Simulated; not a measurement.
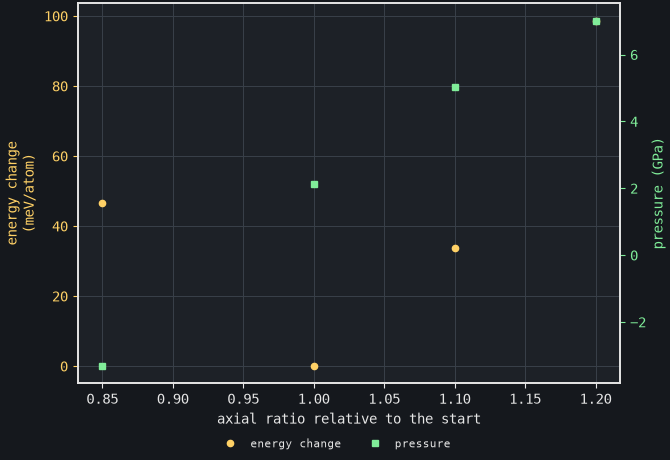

The picture above shows the energy change and pressure against relative axial ratio for PtSe₂, space group P-3m1 (No. 164).

Structure:
```
CELL_PARAMETERS angstrom
3.72400 0.00000 0.00000
-1.86200 3.22508 0.00000
0.00000 0.00000 5.06200
ATOMIC_POSITIONS crystal
Pt 0.00000 0.00000 0.00000
Se 0.33333 0.66667 0.25000
Se 0.66667 0.33333 0.75000
```

How it was computed, with an electronic-structure code: deformation of a crystal at fixed volume, lengths along the axis scaled against those across it, fractional coordinates fixed, by plane-wave density functional theory with PAW datasets, free energies less that of the undisturbed cell, pressure positive in compression; scalar-relativistic. Level: PBEsol, no spin polarisation.

wave cutoff 420 eV; k mesh 18×18×10; occupations Gaussian; smearing width 0.15 eV; k shift (0, 0, 0) (mesh steps); start as given; path axial; axis direction (0, 0, 1) (Cartesian unit vector).

The point at relative axial ratio 0.92 is left out of the plot. What does the calculation give there?

| axial ratio relative to the start | energy change (meV/atom) | pressure (GPa) |
| --- | --- | --- |
| 0.92 | 6.82 | −0.7 |

Note: reference crystal is not relaxed; the atomic fractions, and in a volume scan the shape, are frozen while scaling, which makes layered, chain and framework solids too stiff.

Time and hardware: 5 of the runs behind this (PBEsol single point; inputs of 3 atoms) needed 12 to 16 s of wall time each (median 12 s), on one thread of Intel Xeon 6975P-C (Granite Rapids). Launch command: `dft run input.yaml --threads 1 --pin off --max-ram 2560MiB --backend cpu --events-out ev --progress --plain --runs-dir out`. The hosts were shared with other jobs. The program was a development build.
